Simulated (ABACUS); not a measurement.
Run report: Ge, band-structure run (part 2 of 3)

The same run, continued: Ge (12 atoms in the cell); Kohn-Sham DFT of a periodic cell, LDA, PseudoDojo NC SR 0.4.1 LDA stringent, no spin polarisation (ABACUS 3.10.1); cutoff 1687.11 eV, fermi-dirac of 0.05 eV. The structure derives from an entry of the Crystallography Open Database. It belongs to a series of runs on one base structure; here: bands on the converged density.

Geometry of the input (Å; fractional positions):
```
5.9300  0.0000  0.0000
0.0000  5.9300  0.0000
0.0000  0.0000  6.9800
Ge 0.3750  0.1667  0.7500
Ge 0.3333  0.8750  0.5000
Ge 0.6250  0.8333  0.2500
Ge 0.6667  0.1250  0.0000
Ge 0.8750  0.3333  0.5000
Ge 0.8333  0.6250  0.7500
Ge 0.1250  0.6667  0.0000
Ge 0.1667  0.3750  0.2500
Ge 0.5750  0.4250  0.2500
Ge 0.9250  0.9250  0.5000
Ge 0.4250  0.5750  0.7500
Ge 0.0750  0.0750  0.0000
```

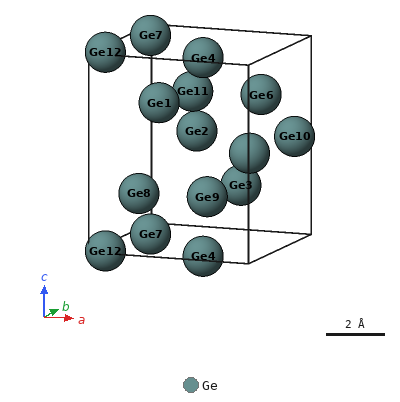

Figure 1. The structure as given in the input (spheres-only view of the cell of the calculation, seen slightly off an axis; atoms are numbered from 1 in the order of the input). An atom can appear more than once, as a periodic image.

## Output, continued
```
      85       -13.2753      0.0350877
      86       -13.2753      0.0350877
      87       -13.2657      0.0350877
      88       -13.2627      0.0350877
      89       -13.2611      0.0350877
      90       -13.2395      0.0350877
      91       -13.2395      0.0350877
      92       -13.2377      0.0350877
      93       -13.2173      0.0350877
      94       -13.2173      0.0350877
      95       -13.2008      0.0350877
      96       -13.2008      0.0350877
      97       -13.1964      0.0350877
      98       -13.1901      0.0350877
      99       -13.1856      0.0350877
     100       -13.1821      0.0350877
     101       -13.1774      0.0350877
     102       -13.1774      0.0350877
     103       -13.1709      0.0350877
     104       -13.1634      0.0350877
     105       -13.1555      0.0350877
     106       -13.1269      0.0350877
     107       -13.1269      0.0350877
     108       -13.1252      0.0350877
     109       -1.66769      0.0350877
     110       0.808832      0.0350877
     111       0.808832      0.0350877
     112        1.50718      0.0350877
     113        2.14420      0.0350877
     114        2.23239      0.0350877
     115        2.23239      0.0350877
     116        4.64935      0.0350877
     117        4.92781      0.0350877
     118        4.92781      0.0350877
     119        5.40381      0.0350877
     120        5.48802      0.0350877
     121        7.09499      0.0350877
     122        7.21017      0.0350877
     123        7.21017      0.0350877
     124        7.58695      0.0350877
     125        7.73031      0.0350877
     126        8.03231      0.0350877
     127        8.03231      0.0350877
     128        8.99253      0.0350877
     129        10.0478      0.0350877
     130        10.0478      0.0350877
     131        10.0504      0.0350877
     132        10.8225      0.0350295
     133        12.3537    1.06013e-12
     134        12.3537    1.06013e-12
     135        12.4211    2.75221e-13
     136        13.3350    3.17455e-21
     137        14.3153    9.69812e-30
     138        14.5726    5.64967e-32
     139        14.7508    1.59985e-33
     140        14.8893    1.00323e-34
     141        15.3597    8.22893e-39
     142        15.3597    8.22892e-39
     143        15.7113    7.26210e-42
     144        15.7113    7.26210e-42
     145        16.7805    3.75317e-51
     146        16.9906    5.61449e-53
     147        17.5579    6.64106e-58
     148        17.5579    6.64106e-58
     149        17.5918    3.37177e-58
     150        17.8477    2.01844e-60
     151        18.2771    3.76136e-64
     152        18.2771    3.76136e-64
     153        18.3427    1.01199e-64
     154        18.7447    3.25998e-68
     155        18.8257    6.46248e-69
     156        18.8257    6.46248e-69
     157        19.4302    3.62493e-74
     158        19.4302    3.62493e-74
     159        19.4704    1.62386e-74
     160        20.2087    6.27400e-81
     161        20.2545    2.50802e-81
     162        20.5056    1.65510e-83
     163        20.5056    1.65510e-83
     164        21.7503        0.00000
     165        21.9852        0.00000

 2/15 kpoint (Cartesian) = 0.0000 0.014053 0.0000 (38651 pws)
       1       -151.460      0.0350877
       2       -151.460      0.0350877
       3       -151.459      0.0350877
       4       -151.459      0.0350877
       5       -151.459      0.0350877
       6       -151.459      0.0350877
       7       -151.459      0.0350877
       8       -151.459      0.0350877
       9       -151.437      0.0350877
      10       -151.437      0.0350877
      11       -151.437      0.0350877
      12       -151.437      0.0350877
      13       -99.1258      0.0350877
      14       -99.1258      0.0350877
      15       -99.1245      0.0350877
      16       -99.1245      0.0350877
      17       -99.1245      0.0350877
      18       -99.1245      0.0350877
      19       -99.1235      0.0350877
      20       -99.1234      0.0350877
      21       -99.1065      0.0350877
      22       -99.1065      0.0350877
      23       -99.1064      0.0350877
      24       -99.1063      0.0350877
      25       -99.1061      0.0350877
      26       -99.1060      0.0350877
      27       -99.1060      0.0350877
      28       -99.1055      0.0350877
      29       -99.0966      0.0350877
      30       -99.0959      0.0350877
      31       -99.0958      0.0350877
      32       -99.0954      0.0350877
      33       -99.0945      0.0350877
      34       -99.0922      0.0350877
      35       -99.0921      0.0350877
      36       -99.0915      0.0350877
      37       -99.0904      0.0350877
      38       -99.0903      0.0350877
      39       -99.0896      0.0350877
      40       -99.0885      0.0350877
      41       -99.0811      0.0350877
      42       -99.0811      0.0350877
      43       -99.0810      0.0350877
      44       -99.0810      0.0350877
      45       -99.0735      0.0350877
      46       -99.0734      0.0350877
      47       -99.0734      0.0350877
      48       -99.0734      0.0350877
      49       -13.5298      0.0350877
      50       -13.5046      0.0350877
      51       -13.5038      0.0350877
      52       -13.4849      0.0350877
      53       -13.4841      0.0350877
      54       -13.4795      0.0350877
      55       -13.4767      0.0350877
      56       -13.4624      0.0350877
      57       -13.4494      0.0350877
      58       -13.4473      0.0350877
      59       -13.4392      0.0350877
      60       -13.4392      0.0350877
      61       -13.4358      0.0350877
      62       -13.4203      0.0350877
      63       -13.3894      0.0350877
      64       -13.3879      0.0350877
      65       -13.3858      0.0350877
      66       -13.3789      0.0350877
      67       -13.3785      0.0350877
      68       -13.3738      0.0350877
      69       -13.3689      0.0350877
      70       -13.3650      0.0350877
      71       -13.3620      0.0350877
      72       -13.3585      0.0350877
      73       -13.3515      0.0350877
      74       -13.3388      0.0350877
      75       -13.3341      0.0350877
      76       -13.3326      0.0350877
      77       -13.3178      0.0350877
      78       -13.3139      0.0350877
      79       -13.3115      0.0350877
      80       -13.2944      0.0350877
      81       -13.2903      0.0350877
      82       -13.2897      0.0350877
      83       -13.2867      0.0350877
      84       -13.2832      0.0350877
      85       -13.2766      0.0350877
      86       -13.2756      0.0350877
      87       -13.2657      0.0350877
      88       -13.2635      0.0350877
      89       -13.2609      0.0350877
      90       -13.2396      0.0350877
      91       -13.2392      0.0350877
      92       -13.2380      0.0350877
      93       -13.2183      0.0350877
      94       -13.2166      0.0350877
      95       -13.2017      0.0350877
      96       -13.2014      0.0350877
      97       -13.1945      0.0350877
      98       -13.1890      0.0350877
      99       -13.1858      0.0350877
     100       -13.1823      0.0350877
     101       -13.1787      0.0350877
     102       -13.1771      0.0350877
     103       -13.1708      0.0350877
     104       -13.1641      0.0350877
     105       -13.1553      0.0350877
     106       -13.1307      0.0350877
     107       -13.1270      0.0350877
     108       -13.1232      0.0350877
     109       -1.64054      0.0350877
     110       0.805525      0.0350877
     111       0.829399      0.0350877
     112        1.39351      0.0350877
     113        1.88614      0.0350877
     114        2.23689      0.0350877
     115        2.62442      0.0350877
     116        4.41325      0.0350877
     117        4.66389      0.0350877
     118        5.03917      0.0350877
     119        5.46435      0.0350877
     120        5.63983      0.0350877
     121        7.00653      0.0350877
     122        7.18469      0.0350877
     123        7.26822      0.0350877
     124        7.60045      0.0350877
     125        7.88910      0.0350877
     126        8.17015      0.0350877
     127        8.21218      0.0350877
     128        8.94932      0.0350877
     129        9.93870      0.0350877
     130        9.96840      0.0350877
     131        10.0163      0.0350877
     132        10.7693      0.0350676
     133        12.4637    1.17424e-13
     134        12.5059    5.04416e-14
     135        12.5822    1.09779e-14
     136        13.4635    2.42757e-22
     137        14.2161    7.05397e-29
     138        14.2356    4.77149e-29
     139        14.6786    6.77920e-33
     140        14.7433    1.86032e-33
     141        15.3906    4.43097e-39
     142        15.5010    4.87045e-40
     143        15.7422    3.91465e-42
     144        15.8784    2.56755e-43
     145        16.7348    9.35876e-51
     146        16.8487    9.60190e-52
     147        17.2528    2.96425e-55
     148        17.4496    5.78514e-57
     149        17.5271    1.22801e-57
     150        17.6427    1.21814e-58
     151        17.7710    9.34820e-60
     152        18.3602    7.13623e-65
     153        18.4161    2.32975e-65
     154        18.7432    3.36185e-68
     155        18.8043    9.89787e-69
     156        18.9865    2.58805e-70
     157        19.1971    3.83736e-72
     158        19.3856    8.84179e-74
     159        19.9131    2.31864e-78
     160        20.1478    2.11967e-80
     161        20.3333    5.18987e-82
     162        20.6434    1.05057e-84
     163        20.9372    2.94700e-87
     164        21.6517        0.00000
     165        21.9484        0.00000

 3/15 kpoint (Cartesian) = 0.0000 0.028106 0.0000 (38638 pws)
       1       -151.460      0.0350877
       2       -151.460      0.0350877
       3       -151.459      0.0350877
       4       -151.459      0.0350877
       5       -151.459      0.0350877
       6       -151.459      0.0350877
       7       -151.459      0.0350877
       8       -151.459      0.0350877
       9       -151.437      0.0350877
      10       -151.437      0.0350877
      11       -151.437      0.0350877
      12       -151.437      0.0350877
      13       -99.1258      0.0350877
      14       -99.1258      0.0350877
      15       -99.1245      0.0350877
      16       -99.1245      0.0350877
      17       -99.1245      0.0350877
      18       -99.1245      0.0350877
      19       -99.1235      0.0350877
      20       -99.1234      0.0350877
      21       -99.1065      0.0350877
      22       -99.1065      0.0350877
      23       -99.1064      0.0350877
      24       -99.1063      0.0350877
      25       -99.1061      0.0350877
      26       -99.1060      0.0350877
      27       -99.1060      0.0350877
      28       -99.1055      0.0350877
      29       -99.0966      0.0350877
      30       -99.0961      0.0350877
      31       -99.0958      0.0350877
      32       -99.0953      0.0350877
      33       -99.0943      0.0350877
      34       -99.0924      0.0350877
      35       -99.0921      0.0350877
      36       -99.0913      0.0350877
      37       -99.0906      0.0350877
      38       -99.0903      0.0350877
      39       -99.0895      0.0350877
      40       -99.0886      0.0350877
      41       -99.0811      0.0350877
      42       -99.0811      0.0350877
      43       -99.0810      0.0350877
      44       -99.0810      0.0350877
      45       -99.0735      0.0350877
      46       -99.0734      0.0350877
      47       -99.0734      0.0350877
      48       -99.0734      0.0350877
      49       -13.5278      0.0350877
      50       -13.5052      0.0350877
      51       -13.5023      0.0350877
      52       -13.4880      0.0350877
      53       -13.4843      0.0350877
      54       -13.4798      0.0350877
      55       -13.4738      0.0350877
      56       -13.4649      0.0350877
      57       -13.4530      0.0350877
      58       -13.4483      0.0350877
      59       -13.4397      0.0350877
      60       -13.4366      0.0350877
      61       -13.4324      0.0350877
      62       -13.4186      0.0350877
      63       -13.3910      0.0350877
      64       -13.3901      0.0350877
      65       -13.3876      0.0350877
      66       -13.3763      0.0350877
      67       -13.3745      0.0350877
      68       -13.3734      0.0350877
      69       -13.3729      0.0350877
      70       -13.3641      0.0350877
      71       -13.3605      0.0350877
      72       -13.3527      0.0350877
      73       -13.3517      0.0350877
      74       -13.3387      0.0350877
      75       -13.3314      0.0350877
      76       -13.3300      0.0350877
      77       -13.3183      0.0350877
      78       -13.3154      0.0350877
      79       -13.3086      0.0350877
      80       -13.2945      0.0350877
      81       -13.2932      0.0350877
      82       -13.2914      0.0350877
      83       -13.2852      0.0350877
      84       -13.2814      0.0350877
      85       -13.2792      0.0350877
      86       -13.2753      0.0350877
      87       -13.2675      0.0350877
      88       -13.2669      0.0350877
      89       -13.2581      0.0350877
      90       -13.2403      0.0350877
      91       -13.2383      0.0350877
      92       -13.2371      0.0350877
      93       -13.2212      0.0350877
      94       -13.2169      0.0350877
      95       -13.2031      0.0350877
      96       -13.2009      0.0350877
      97       -13.1917      0.0350877
      98       -13.1869      0.0350877
      99       -13.1864      0.0350877
     100       -13.1827      0.0350877
     101       -13.1815      0.0350877
     102       -13.1761      0.0350877
     103       -13.1705      0.0350877
     104       -13.1664      0.0350877
     105       -13.1550      0.0350877
     106       -13.1371      0.0350877
     107       -13.1271      0.0350877
     108       -13.1223      0.0350877
     109       -1.55918      0.0350877
     110       0.719965      0.0350877
     111       0.889358      0.0350877
     112        1.15228      0.0350877
     113        1.84029      0.0350877
     114        2.24653      0.0350877
     115        3.01086      0.0350877
     116        4.05199      0.0350877
     117        4.30749      0.0350877
     118        4.93640      0.0350877
     119        5.56917      0.0350877
     120        5.92641      0.0350877
     121        6.81408      0.0350877
     122        7.17448      0.0350877
     123        7.43142      0.0350877
     124        7.81693      0.0350877
     125        8.22659      0.0350877
     126        8.45769      0.0350877
     127        8.48003      0.0350877
     128        8.92381      0.0350877
     129        9.67327      0.0350877
     130        9.78034      0.0350877
     131        10.0184      0.0350877
     132        10.6831      0.0350841
     133        12.7852    1.89374e-16
     134        12.7949    1.56021e-16
     135        12.9216    1.23675e-17
     136        13.5664    3.10314e-23
     137        13.7940    3.27358e-25
     138        13.9197    2.64921e-26
     139        14.6691    8.19077e-33
     140        14.7497    1.63453e-33
     141        15.3172    1.92309e-38
     142        15.5381    2.32281e-40
     143        15.7596    2.76363e-42
     144        15.8596    3.73931e-43
     145        16.1137    2.32173e-45
     146        16.6281    7.91445e-50
     147        16.8784    5.30018e-52
     148        16.9592    1.05205e-52
     149        17.5696    5.25638e-58
     150        17.5850    3.86014e-58
     151        17.6147    2.12912e-58
     152        18.1353    6.41257e-63
     153        18.3173    1.68310e-64
     154        18.5850    7.95293e-67
     155        18.6291    3.29307e-67
     156        19.1769    5.74393e-72
     157        19.1792    5.49120e-72
     158        19.2766    7.82689e-73
     159        20.1723    1.29921e-80
     160        20.4054    1.22731e-82
     161        20.6299    1.37818e-84
     162        21.0985    1.17179e-88
     163        21.3416        0.00000
     164        21.4467        0.00000
     165        21.8845        0.00000

 4/15 kpoint (Cartesian) = 0.0000 0.042159 0.0000 (38616 pws)
       1       -151.460      0.0350877
       2       -151.460      0.0350877
       3       -151.459      0.0350877
       4       -151.459      0.0350877
       5       -151.459      0.0350877
       6       -151.459      0.0350877
       7       -151.459      0.0350877
       8       -151.459      0.0350877
       9       -151.437      0.0350877
      10       -151.437      0.0350877
      11       -151.437      0.0350877
      12       -151.437      0.0350877
      13       -99.1258      0.0350877
      14       -99.1258      0.0350877
      15       -99.1245      0.0350877
      16       -99.1245      0.0350877
      17       -99.1245      0.0350877
      18       -99.1245      0.0350877
      19       -99.1235      0.0350877
      20       -99.1234      0.0350877
      21       -99.1065      0.0350877
      22       -99.1065      0.0350877
      23       -99.1064      0.0350877
      24       -99.1063      0.0350877
      25       -99.1061      0.0350877
      26       -99.1060      0.0350877
      27       -99.1059      0.0350877
      28       -99.1055      0.0350877
      29       -99.0966      0.0350877
      30       -99.0962      0.0350877
      31       -99.0957      0.0350877
      32       -99.0953      0.0350877
      33       -99.0940      0.0350877
      34       -99.0926      0.0350877
      35       -99.0921      0.0350877
      36       -99.0911      0.0350877
      37       -99.0909      0.0350877
      38       -99.0904      0.0350877
      39       -99.0894      0.0350877
      40       -99.0887      0.0350877
      41       -99.0811      0.0350877
      42       -99.0811      0.0350877
      43       -99.0810      0.0350877
      44       -99.0810      0.0350877
      45       -99.0735      0.0350877
      46       -99.0734      0.0350877
      47       -99.0734      0.0350877
      48       -99.0734      0.0350877
      49       -13.5248      0.0350877
      50       -13.5062      0.0350877
      51       -13.5007      0.0350877
      52       -13.4918      0.0350877
      53       -13.4841      0.0350877
      54       -13.4803      0.0350877
      55       -13.4724      0.0350877
      56       -13.4687      0.0350877
      57       -13.4534      0.0350877
      58       -13.4473      0.0350877
      59       -13.4393      0.0350877
      60       -13.4343      0.0350877
      61       -13.4272      0.0350877
      62       -13.4172      0.0350877
      63       -13.3995      0.0350877
      64       -13.3903      0.0350877
      65       -13.3874      0.0350877
      66       -13.3793      0.0350877
      67       -13.3788      0.0350877
      68       -13.3697      0.0350877
```

Run time: the ABACUS run behind this (12 atoms in its input, one SCF iteration) took 17 min on 4 MPI ranks of Intel Xeon Platinum 8259CL (Skylake/Cascade Lake). Command: `OMP_NUM_THREADS=1 mpirun -np 4 abacus > log`. The host was shared with other jobs.
